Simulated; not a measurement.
Run report: ZnCr2Se4, field-gradient calculation (part 1 of 2)

ZnCr2Se4 (14 atoms in the cell), computed with DFT, LDA, plane-wave PAW, default files, scalar-relativistic, frozen cores, spin-polarised.

It belongs to a series of runs on one base structure; here: functional LDA at the relaxed positions. Figures and captions count atoms from 1; the log counts them from 0 in places.

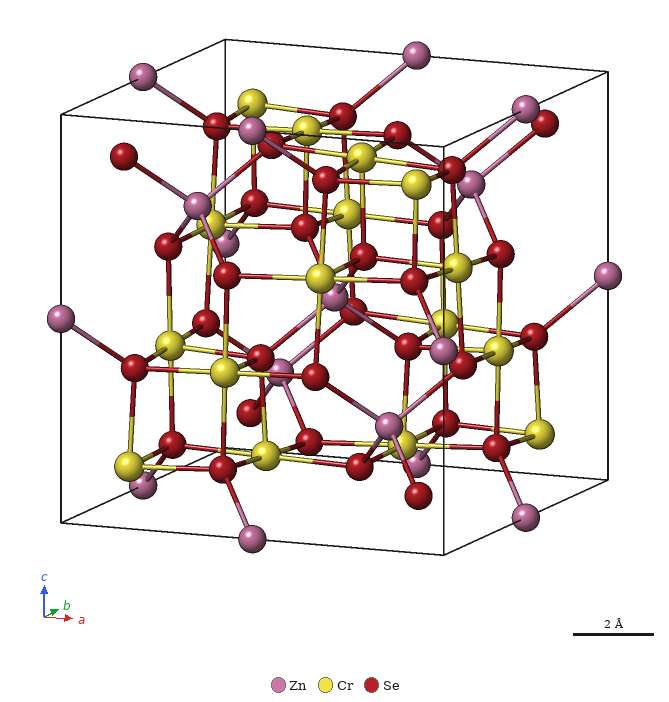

The input geometry (ball-and-stick view of the cell 4 times as large as that of the calculation, set on its symmetry axes, seen slightly off an axis).

### Input
```yaml
crystal:
  lattice:
    - [0.0, 5.22, 5.22]
    - [5.22, 0.0, 5.22]
    - [5.22, 5.22, 0.0]
  atoms:
    - { symbol: Zn, position: [0.5, 0.5, 0.5] }
    - { symbol: Zn, position: [0.75, 0.75, 0.75] }
    - { symbol: Cr, position: [0.125, 0.125, 0.125], spin: 3.0 }
    - { symbol: Cr, position: [0.625, 0.125, 0.125], spin: 3.0 }
    - { symbol: Cr, position: [0.125, 0.125, 0.625], spin: 3.0 }
    - { symbol: Cr, position: [0.125, 0.625, 0.125], spin: 3.0 }
    - { symbol: Se, position: [0.8849, 0.8849, 0.8849] }
    - { symbol: Se, position: [0.9047, 0.3651, 0.3651] }
    - { symbol: Se, position: [0.8849, 0.8849, 0.3453] }
    - { symbol: Se, position: [0.3651, 0.9047, 0.3651] }
    - { symbol: Se, position: [0.3453, 0.8849, 0.8849] }
    - { symbol: Se, position: [0.3651, 0.3651, 0.3651] }
    - { symbol: Se, position: [0.8849, 0.3453, 0.8849] }
    - { symbol: Se, position: [0.3651, 0.3651, 0.9047] }
magnetization:
  spin_polarized: true
kpoints:
  mp_grid: { grid: [8, 8, 8] }
scf:
  occupations: { method: fermi_dirac, width: 0.05 }
hamiltonian:
  xc: lda
  pseudopotentials: { kind: paw, frozen_core: stored }
output:
  forces: true
  stress: true
  populations: true
  efg: { quadrupole_moments_barn: { Zn: 0.122, Cr: -0.15 } }
  write_density: true
  write_potential: true
  elf: true
  volumetric_format: npy
```

Hardware: 4 threads of Intel Xeon @ 2.50GHz (Skylake/Cascade Lake), 189 GiB of memory available, shared host.

Command:
```bash
dft run input.yaml --threads 4 --pin off --max-ram 8192MiB --backend cpu --events-out ev --progress --plain --runs-dir out
```

### What the program printed
```
Warning: [file] the record states the generating functional pbe (its physics header spells it `PBE`), which answers neither for hamiltonian.xc's functional nor for the lda family's, and the run keeps its frozen core as the file was made (hamiltonian.pseudopotentials.frozen_core says where one is remade) — results may be inconsistent (PPs are generated against a specific XC)
Warning: [file] the record states the generating functional pbe (its physics header spells it `PBE`), which answers neither for hamiltonian.xc's functional nor for the lda family's, and the run keeps its frozen core as the file was made (hamiltonian.pseudopotentials.frozen_core says where one is remade) — results may be inconsistent (PPs are generated against a specific XC)
Warning: [file] the record states the generating functional pbe (its physics header spells it `PBE`), which answers neither for hamiltonian.xc's functional nor for the lda family's, and the run keeps its frozen core as the file was made (hamiltonian.pseudopotentials.frozen_core says where one is remade) — results may be inconsistent (PPs are generated against a specific XC)
Engine: dft, x86_64-unknown-linux-gnu
Pseudopotentials: kind: paw
Pseudopotential: Zn, paw, valence charge 12, recommended cutoff 420 eV (normal), Zn.paw
Pseudopotential: Cr, paw, valence charge 14, recommended cutoff 420 eV (normal), Cr.paw
Pseudopotential: Se, paw, valence charge 16, recommended cutoff 420 eV (normal), Se.paw
Functional definition: SPW92
  exchange = slater_x
  correlation = pw_c
Crystal: 14 atoms, lattice volume = 284.473 Å³
Basis set: ecut = 420 eV, 5601 PW (Γ)
Bands: 132, of which v1, the nominal top of the filled ones, is band 104 counted from 1 (103 counted from 0)
Symmetry: 48 space group operations
Space group: Fd-3m (ITA 227), of the structure as read, at distance tolerance 6.6e-5 Å
Magnetic group: BNS 227.128 (UNI 1630), of the structure as read, at distance tolerance 6.6e-5 Å
k-points: 29 of 512
Non-local potential: Zn, projectors of the file, l = 0: 2, l = 1: 2, l = 2: 3, l = 3: 1
Non-local potential: Cr, projectors of the file, l = 0: 3, l = 1: 2, l = 2: 3, l = 3: 1
Non-local potential: Se, projectors of the file, l = 0: 2, l = 1: 2, l = 2: 3, l = 3: 1
PAW form: soft (Blöchl's): semilocal exchange-correlation on the pseudo side does not see the compensation charge
PAW frozen core: Zn, as the file was generated: the input asks for it (`frozen_core: stored`)
PAW frozen core: Cr, as the file was generated: the input asks for it (`frozen_core: stored`)
PAW frozen core: Se, as the file was generated: the input asks for it (`frozen_core: stored`)
PAW one-centre angular grid: Zn, 590 points (default); XC on 64 Gauss nodes
PAW one-centre angular grid: Cr, 590 points (default); XC on 64 Gauss nodes
PAW one-centre angular grid: Se, 590 points (default); XC on 64 Gauss nodes
Initial density: superposition of atomic densities (chi_scale 0.1, normalization cell, long waves kept (reshape's long-wave potential 0.01 eV rms))
Starting moments: Σ|m| = 12 μB on 4 of 14 sites
Initial wavefunctions: pseudopotential atomic-orbital guess
Functional: x = slater, c = lda
SCF iter   1: F=—  HF=-62860.300079 eV  |F-HF|=—  |Δ(HF+E_count)|=         —  Δρ=3.59e-2 (↑3.59e-2 ↓2.39e-2)  dr2=8.62e0  dr2_m=1.04e0  M=11.884 μB ∫|m|=12.749 μB  β_m=0.30  ethr=3.10e-3  ⟨swp⟩=5.9  Hψ=26454  notcnv=0  defer=22
Mixer restart at iter 1: flushing history
preconditioner: auto → Kerker (q_TF=auto, 2.590 Å⁻¹)  [metal: Δε(μ)=0.095 eV  Ē_g=9.469 eV  σ=0.050 eV  W_gap=0.44  n_scr=64 (ndim 8)  ℏωp=21.6 eV  f_vac=0.029  D(μ)=1.56/eV (n_scr^D=0)]
spin=Collinear: Kerker preconditioning applied to the charge; magnetization (m = ρ↑ − ρ↓) channel mixes plain (no charge-response kernel on spin).
SCF iter   2: F=—  HF=-62858.793166 eV  |F-HF|=—  |Δ(HF+E_count)|=    1.51e0  Δρ=2.30e-2 (↑2.30e-2 ↓1.79e-2)  dr2=4.37e0  dr2_m=4.91e-1  M=11.899 μB ∫|m|=12.830 μB  β_m=0.57  ethr=3.10e-3  ⟨swp⟩=2.0  Hψ=9522  notcnv=0  defer=884
SCF iter   3: F=—  HF=-62857.387507 eV  |F-HF|=—  |Δ(HF+E_count)|=    1.41e0  Δρ=7.18e-3 (↑7.18e-3 ↓6.46e-3)  dr2=6.91e-1  dr2_m=4.37e-2  M=11.929 μB ∫|m|=13.132 μB  β_m=0.59  ethr=2.10e-3  ⟨swp⟩=2.1  Hψ=9603  notcnv=0  defer=884
SCF iter   4: F=—  HF=-62857.258633 eV  |F-HF|=—  |Δ(HF+E_count)|=   1.29e-1  Δρ=3.39e-3 (↑3.31e-3 ↓3.39e-3)  dr2=1.57e-1  dr2_m=1.67e-3  M=11.933 μB ∫|m|=13.204 μB  β_m=0.68  ethr=3.32e-4  ⟨swp⟩=2.1  Hψ=11603  notcnv=0  defer=975
SCF iter   5: F=—  HF=-62857.246772 eV  |F-HF|=—  |Δ(HF+E_count)|=         —  Δρ=1.87e-3 (↑1.87e-3 ↓1.51e-3)  dr2=4.79e-2  dr2_m=2.86e-4  M=11.929 μB ∫|m|=13.201 μB  β_m=0.68  ethr=7.55e-5  ⟨swp⟩=2.0  Hψ=10829  notcnv=0  defer=973
Mixer restart at iter 5: flushing history
SCF iter   6: F=—  HF=-62857.243322 eV  |F-HF|=—  |Δ(HF+E_count)|=   3.45e-3  Δρ=1.68e-3 (↑1.68e-3 ↓1.27e-3)  dr2=2.94e-2  dr2_m=7.16e-4  M=11.933 μB ∫|m|=13.232 μB  β_m=0.59  ethr=2.30e-5  ⟨swp⟩=2.0  Hψ=12747  notcnv=0  defer=973
SCF iter   7: F=—  HF=-62857.237827 eV  |F-HF|=—  |Δ(HF+E_count)|=   5.49e-3  Δρ=6.16e-4 (↑6.16e-4 ↓6.02e-4)  dr2=1.29e-2  dr2_m=5.65e-5  M=11.931 μB ∫|m|=13.222 μB  β_m=0.79  ethr=1.41e-5  ⟨swp⟩=2.0  Hψ=10806  notcnv=0  defer=973
SCF iter   8: F=—  HF=-62857.237844 eV  |F-HF|=—  |Δ(HF+E_count)|=   1.65e-5  Δρ=6.57e-4 (↑6.57e-4 ↓4.36e-4)  dr2=3.68e-3  dr2_m=1.41e-4  M=11.928 μB ∫|m|=13.213 μB  β_m=0.66  ethr=6.22e-6  ⟨swp⟩=2.0  Hψ=10600  notcnv=0  defer=973
SCF iter   9: F=—  HF=-62857.236778 eV  |F-HF|=—  |Δ(HF+E_count)|=   1.07e-3  Δρ=1.66e-4 (↑1.38e-4 ↓1.66e-4)  dr2=8.44e-4  dr2_m=5.87e-6  M=11.928 μB ∫|m|=13.219 μB  β_m=0.78  ethr=1.77e-6  ⟨swp⟩=2.0  Hψ=9978  notcnv=0  defer=973
SCF iter  10: F=—  HF=-62857.236659 eV  |F-HF|=—  |Δ(HF+E_count)|=   1.19e-4  Δρ=1.69e-4 (↑1.69e-4 ↓8.40e-5)  dr2=1.32e-4  dr2_m=5.74e-6  M=11.928 μB ∫|m|=13.215 μB  β_m=0.89  ethr=4.06e-7  ⟨swp⟩=2.0  Hψ=10811  notcnv=0  defer=971
SCF iter  11: F=—  HF=-62857.236746 eV  |F-HF|=—  |Δ(HF+E_count)|=   8.71e-5  Δρ=3.85e-5 (↑3.85e-5 ↓3.52e-5)  dr2=1.87e-5  dr2_m=2.83e-8  M=11.928 μB ∫|m|=13.217 μB  β_m=0.78  ethr=6.36e-8  ⟨swp⟩=2.0  Hψ=11123  notcnv=0  defer=971
SCF iter  12: F=—  HF=-62857.236744 eV  |F-HF|=—  |Δ(HF+E_count)|=   2.31e-6  Δρ=1.24e-5 (↑1.19e-5 ↓1.24e-5)  dr2=2.13e-6  dr2_m=1.63e-8  M=11.928 μB ∫|m|=13.218 μB  β_m=0.89  ethr=9.01e-9  ⟨swp⟩=2.0  Hψ=13459  notcnv=0  defer=971
SCF iter  13: F=—  HF=-62857.236745 eV  |F-HF|=—  |Δ(HF+E_count)|=   9.52e-7  Δρ=4.01e-6 (↑4.01e-6 ↓3.11e-6)  dr2=1.57e-7  dr2_m=1.69e-9  M=11.929 μB ∫|m|=13.218 μB  β_m=0.94  ethr=1.02e-9  ⟨swp⟩=2.0  Hψ=9394  notcnv=0  defer=971
SCF iter  14: F=—  HF=-62857.236745 eV  |F-HF|=—  |Δ(HF+E_count)|=   8.32e-8  Δρ=1.29e-6 (↑1.18e-6 ↓1.29e-6)  dr2=2.25e-8  dr2_m=5.66e-11  M=11.929 μB ∫|m|=13.218 μB  β_m=0.97  ethr=7.57e-11  ⟨swp⟩=2.0  Hψ=9114  notcnv=0  defer=971
SCF iter  15: F=-62857.236745 eV  HF=-62857.236745 eV  |F-HF|=4.16e-9  |Δ(HF+E_count)|=   4.79e-9  Δρ=8.10e-7 (↑8.10e-7 ↓5.22e-7)  dr2=5.15e-9  dr2_m=8.63e-11  M=11.929 μB ∫|m|=13.218 μB  ethr=1.08e-11  ⟨swp⟩=11.3  Hψ=47946  notcnv=0
SCF 1 converged in 15 iterations: F = -62857.236745 eV  dr2 = 5.15e-9
  greatest PAW one-centre occupation: 1.000 electrons in one spin orbital (limit 2), on the Cr atom at site 3 (counted from 0), in its partial waves of l = 0
```

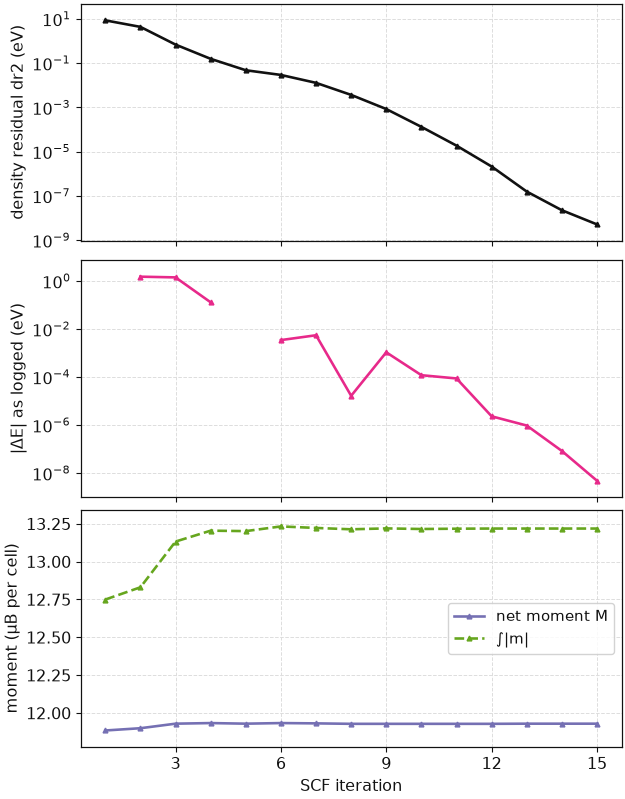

Convergence of the self-consistent field: density residual dr2, size of the energy change and magnetic moment against the SCF iteration. The residual falls at every step. The net moment stays at 11.9 μB per cell.

```
SCF converged after 15 iterations
Magnetization: 11.9285 μB (109.9643 up, 98.0357 down)
Absolute magnetization: 13.1817 μB (∫|ρ↑−ρ↓|, with the PAW one-centre terms)
Spin contamination: 0.2998 ħ² per cell (⟨S²⟩ above its minimum at these occupations)
Per-site moments (μB) at R_I (Å): [(0.015523951512954798, 1.0062294606970954), (0.015523951512955103, 1.0062294606970952), (2.7429782828306686, 1.0357470926279577), (2.7429782828306637, 1.0357470926279577), (2.7429782828306664, 1.0357470926279577), (2.7429782828306664, 1.0357470926279577), (-0.04981693615815028, 1.0062294606970952), (-0.0498169361581501, 1.0062294606970954), (-0.04981693615814986, 1.0062294606970954), (-0.049816936158149645, 1.0062294606970954), (-0.04981693615815015, 1.0062294606970954), (-0.0498169361581501, 1.0062294606970954), (-0.049816936158150325, 1.0062294606970954), (-0.04981693615815015, 1.0062294606970954)]
Free energy (F): -62857.236745 eV
Harris-Foulkes:  -62857.236745 eV  (|F-HF|=4.16e-9)
Internal energy: -62857.227118 eV  (E = F + TS)
E sigma→0 (E₀):  -62857.231931 eV
Entropy (-TS):   -0.009627 eV (-0.688 meV/atom)
Fermi energy:    9.629367 eV
--- Per-component energies (eV) ---
  E_band       = -3913.943350
  E_kinetic    = 2590.191834
  E_local      = -29983.940935  (includes V_loc(G=0)·N_el)
  E_nonlocal   = -3208.587691
  E_hartree    = 14180.623918
  E_xc         = -1653.141925
  E_vxc        = -1604.621575  (∫ρ·V_xc dr)
  E_paw        = -22704.200118  (= ΣΔE_a)
  E_vpaw       = -68.234331  (= ΣTr[D̂ρ^β])
  E_aug_tail   = -0.004015  (compensation charges beyond the density's cutoff)
  E_ewald      = -22078.168185
  E_smearing   = -0.009627  (= −TS)
  E_closure    = -0.000000  (closes the sum)
  Σ components = -62857.236745   (vs F -62857.236745, Δ=0.00e0)
--- Forces (eV/Å), atoms counted from 1 ---
  atom   1  Zn    -0.00000000    -0.00000000    -0.00000000
  atom   2  Zn    -0.00000000     0.00000000    -0.00000000
  atom   3  Cr    -0.00000000     0.00000000    -0.00000000
  atom   4  Cr    -0.00000000     0.00000000     0.00000000
  atom   5  Cr    -0.00000000     0.00000000     0.00000000
  atom   6  Cr    -0.00000000     0.00000000     0.00000000
  atom   7  Se     0.11251061     0.11251061     0.11251061
  atom   8  Se    -0.11251061     0.11251061     0.11251061
  atom   9  Se    -0.11251061    -0.11251061     0.11251061
  atom  10  Se     0.11251061    -0.11251061     0.11251061
  atom  11  Se     0.11251061    -0.11251061    -0.11251061
  atom  12  Se    -0.11251061    -0.11251061    -0.11251061
  atom  13  Se    -0.11251061     0.11251061    -0.11251061
  atom  14  Se     0.11251061     0.11251061    -0.11251061
  max |Σ_I F_I| component: 1.39e-16 eV/Å
--- Stress (GPa, compression-positive) ---
       -3.651712       0.000000      -0.000000
        0.000000      -3.651712       0.000000
        0.000000       0.000000      -3.651712
  P = ⅓ Tr σ = -3.6517 GPa (-36.517 kbar)
--- PAW observables at the nuclei: V_zz in 10²¹ V/m², potentials from the cell's mean, atoms counted from 1 ---
  atom   1  Zn V_zz =    -0.000000   η = 0.0000   by run symmetry: forbidden   C_q = -0.0000 MHz
            electrostatic potential = -3943.382098 V   contact ρ = 165746.873209 e/Å³   contact ρ_s (e/Å³): all electrons +1.375902, valence +1.365700
  atom   2  Zn V_zz =    -0.000000   η = 0.0000   by run symmetry: forbidden   C_q = -0.0000 MHz
            electrostatic potential = -3943.382098 V   contact ρ = 165746.873209 e/Å³   contact ρ_s (e/Å³): all electrons +1.375902, valence +1.365700
  atom   3  Cr V_zz =    -1.035981   η = 0.0000   by run symmetry: allowed   C_q = +3.7575 MHz
            electrostatic potential = -2857.845202 V   contact ρ = 75858.771784 e/Å³   contact ρ_s (e/Å³): all electrons -0.491290, valence +5.044237
  atom   4  Cr V_zz =    -1.035981   η = 0.0000   by run symmetry: allowed   C_q = +3.7575 MHz
            electrostatic potential = -2857.845202 V   contact ρ = 75858.771784 e/Å³   contact ρ_s (e/Å³): all electrons -0.491290, valence +5.044237
  atom   5  Cr V_zz =    -1.035981   η = 0.0000   by run symmetry: allowed   C_q = +3.7575 MHz
            electrostatic potential = -2857.845202 V   contact ρ = 75858.771784 e/Å³   contact ρ_s (e/Å³): all electrons -0.491290, valence +5.044237
  atom   6  Cr V_zz =    -1.035981   η = 0.0000   by run symmetry: allowed   C_q = +3.7575 MHz
            electrostatic potential = -2857.845202 V   contact ρ = 75858.771784 e/Å³   contact ρ_s (e/Å³): all electrons -0.491290, valence +5.044237
  atom   7  Se V_zz =    +7.392122   η = 0.0000   by run symmetry: allowed
            electrostatic potential = -4711.422487 V   contact ρ = 261619.785133 e/Å³   contact ρ_s (e/Å³): all electrons -0.525303, valence -0.446205
  atom   8  Se V_zz =    +7.392122   η = 0.0000   by run symmetry: allowed
            electrostatic potential = -4711.422487 V   contact ρ = 261619.785133 e/Å³   contact ρ_s (e/Å³): all electrons -0.525303, valence -0.446205
  atom   9  Se V_zz =    +7.392122   η = 0.0000   by run symmetry: allowed
            electrostatic potential = -4711.422487 V   contact ρ = 261619.785133 e/Å³   contact ρ_s (e/Å³): all electrons -0.525303, valence -0.446205
  atom  10  Se V_zz =    +7.392122   η = 0.0000   by run symmetry: allowed
            electrostatic potential = -4711.422487 V   contact ρ = 261619.785133 e/Å³   contact ρ_s (e/Å³): all electrons -0.525303, valence -0.446205
  atom  11  Se V_zz =    +7.392122   η = 0.0000   by run symmetry: allowed
            electrostatic potential = -4711.422487 V   contact ρ = 261619.785133 e/Å³   contact ρ_s (e/Å³): all electrons -0.525303, valence -0.446205
  atom  12  Se V_zz =    +7.392122   η = 0.0000   by run symmetry: allowed
            electrostatic potential = -4711.422487 V   contact ρ = 261619.785133 e/Å³   contact ρ_s (e/Å³): all electrons -0.525303, valence -0.446205
  atom  13  Se V_zz =    +7.392122   η = 0.0000   by run symmetry: allowed
            electrostatic potential = -4711.422487 V   contact ρ = 261619.785133 e/Å³   contact ρ_s (e/Å³): all electrons -0.525303, valence -0.446205
  atom  14  Se V_zz =    +7.392122   η = 0.0000   by run symmetry: allowed
            electrostatic potential = -4711.422487 V   contact ρ = 261619.785133 e/Å³   contact ρ_s (e/Å³): all electrons -0.525303, valence -0.446205
--- Band table (eV; the first three rows and the last of 58) ---
  k-point 0 ↑: bands = ["-62.5000", "-62.4991", "-62.4991", "-62.4991", "-37.9490", "-37.9484", "-37.9476", "-37.9476", "-37.9476", "-37.9472", "-37.9472", "-37.9472", "-37.9384", "-37.9384", "-37.9384", "-37.9383", "-37.9383", "-37.9370", "-37.9370", "-37.9367", "-37.9367", "-37.9367", "-37.9364", "-37.9364", "-37.9364", "-37.9355", "-37.9355", "-37.9355", "-37.9003", "-37.9003", "-37.9003", "-37.9000", "-37.9000", "-37.9000", "-37.9000", "-37.9000", "-37.8995", "-37.8995", "-37.8995", "-37.8992", "-37.8992", "-37.8986", "-37.8986", "-37.8986", "-34.2162", "-34.2000", "-34.2000", "-34.2000", "-34.1826", "-34.1826", "-34.1826", "-34.1825", "-34.1825", "-34.1772", "-34.1772", "-34.1772", "-4.8144", "-3.5874", "-3.2771", "-3.2771", "-3.2771", "-3.1664", "-3.1664", "-3.1664", "2.3444", "2.3444", "2.3444", "2.3742", "2.3742", "2.3929", "2.3929", "2.3929", "2.4451", "2.4451", "2.5483", "3.2900", "3.7750", "3.7750", "3.7750", "5.0681", "5.0681", "6.0419", "6.0419", "6.5173", "6.5173", "6.5173", "6.7565", "6.7565", "6.7565", "6.8535", "6.8535", "6.8535", "7.6348", "7.6819", "7.6819", "7.6819", "7.9050", "7.9050", "8.3717", "8.3717", "8.3717", "8.6307", "8.6307", "8.6307", "8.7546", "8.7546", "8.7546", "9.3379", "9.3379", "9.3379", "11.3205", "11.4363", "11.4363", "11.4363", "11.7368", "11.7368", "11.7368", "11.7644", "11.7644", "12.1210", "12.6716", "12.6716", "12.6716", "14.1745", "14.1745", "14.1745", "14.7463", "15.7697", "15.7697", "15.7697", "16.0582", "16.0582"]
```

The run behind this (14 atoms in its input) took 2.2 min of wall time on 4 threads of Intel Xeon at 2.5 GHz (Skylake/Cascade Lake). The machine was shared, and the program was a development build.
